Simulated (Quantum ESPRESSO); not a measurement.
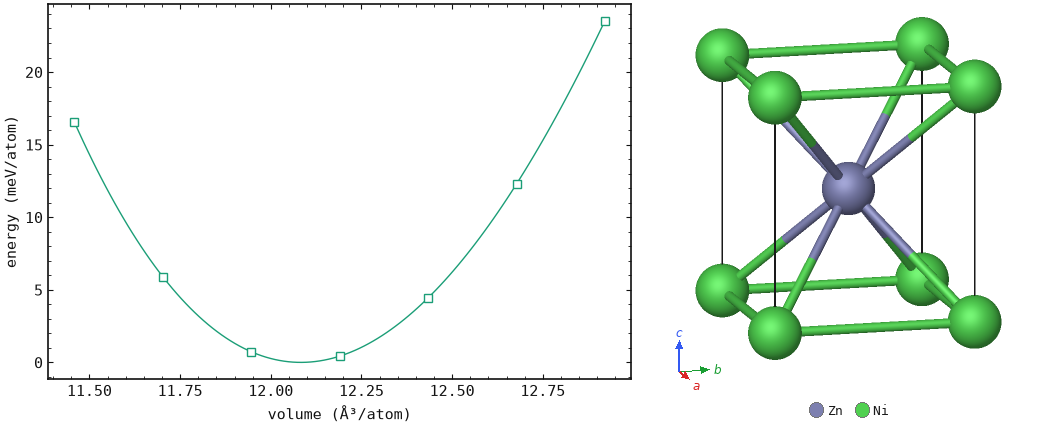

The plot gives the computed energy against volume for ZnNi, space group P4/mmm (No. 123). The conventional cell is drawn beside the plot.

Structure:
```cif
data_structure
_symmetry_space_group_name_H-M 'P 1'
_symmetry_Int_Tables_number 1
_cell_length_a 2.7542
_cell_length_b 2.7542
_cell_length_c 3.2140
_cell_angle_alpha 90.000
_cell_angle_beta 90.000
_cell_angle_gamma 90.000
_cell_volume 24.38
loop_
_atom_site_label
_atom_site_type_symbol
_atom_site_fract_x
_atom_site_fract_y
_atom_site_fract_z
_atom_site_occupancy
Zn1 Zn 0.50000 0.50000 0.50000 1
Ni1 Ni 0.00000 0.00000 0.00000 1
```

Computed with Quantum ESPRESSO 7.5: plane-wave DFT, collinear spins; energies at scaled volumes of the given cell, shape and fractions fixed, counted from the fit's minimum, third-order Birch-Murnaghan fit. Level: PBE, collinear spin.

```json
{"setting": "k mesh", "value": "10×10×8"}
{"setting": "occupations", "value": "Fermi–Dirac"}
{"setting": "smearing width", "value": "0.05 eV"}
{"setting": "potentials", "value": "SSSP 1.3 efficiency PBE"}
{"setting": "wave cutoff", "value": "748.3 eV"}
{"setting": "density cutoff", "value": "5987 eV"}
```

From this curve and the settings, what does the calculation give for the pressure at the same points?

The pressure falls from 8.65 GPa at volume 11.46 Å³/atom to −8.67 GPa at 12.92 Å³/atom, and changes sign near 12.06 Å³/atom.

```csv
volume (Å³/atom),pressure (GPa)
11.46,8.65
11.70,4.84
11.95,1.47
12.19,-1.57
12.43,-4.17
12.68,-6.56
12.92,-8.67
```

Limits of the calculation: shape and atomic fractions are frozen while scaling, which makes layered, chain and framework solids too stiff.

Cost: the PBE equation of state behind this (2 atoms in its input) took 5.7 min of wall time on 2 MPI ranks of Intel Xeon Platinum 8488C (Sapphire Rapids). Command: `OMP_NUM_THREADS=1 mpirun -n 2 pw.x -nk 2 -in pw.in > pw.out`. The host was shared with other jobs, which can slow a run.
